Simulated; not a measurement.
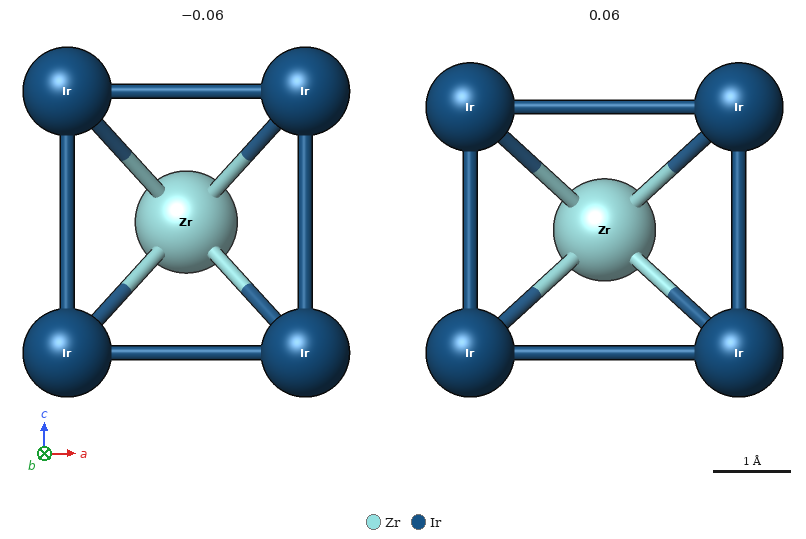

A crystal of ZrIr (set up in Pm-3m), under uniaxial strain along a (b, c relaxed, atoms fixed by symmetry), with energies (extrapolated to zero smearing) counted from the relaxed crystal, which is the row at zero. The picture shows the first and the last member. The picture is a ball-and-stick view of the cell of the calculation, seen along the b axis.

Computed with an electronic-structure code: DFT PBE, scalar-relativistic, plane waves, PAW. (plane-wave cutoff 420 eV; k-point mesh 12 × 12 × 12; occupations gaussian; smearing width 0.1 eV; no spin polarisation; force threshold 0.008 eV/Å)

```tsv
strain	energy (meV/atom)	a (Å)	b (Å)
−0.06	−13.89	3.106	3.411
−0.04	?	?	?
−0.02	−0.34	3.238	3.339
0.0	0.00	3.305	3.305
0.02	−2.31	3.371	3.268
0.04	−4.95	3.437	3.238
0.06	−3.75	3.503	3.206
```

> One row is withheld. What does the calculation give there?

A parabola through three neighbouring rows (−0.06, −0.02, 0.0) gives, with Lagrange weights, (0.3333)(−13.89) + (1.0000)(−0.34) + (−0.3333)(0.00) = −4.97 meV/atom. The calculation gives −4.77 meV/atom (a = 3.172 Å, b = 3.385 Å). The estimate is 0.20 meV/atom too low. Both neighbours of the unstrained cell lie lower, so it is unstable to this strain at this level. From the first member to the last: Zr–Zr 3.106 → 3.503 Å, Ir–Ir 3.106 → 3.503 Å, Ir–Ir 3.411 → 3.206 Å.

The whole series:

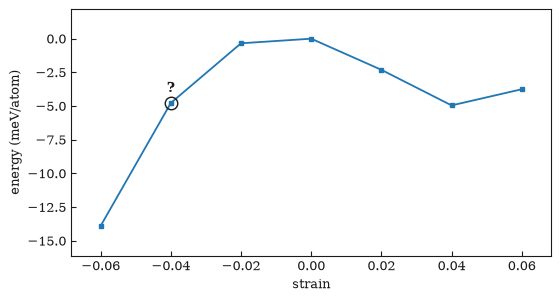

Wall times with 2 atoms in the input, where recorded: PBE single point, 2.1 s; PBE cell relaxation (6 runs), 12 to 13 s each. They ran on one thread (processor not recorded). The times give a sense of scale, and aren't a controlled comparison. The program was a development build.
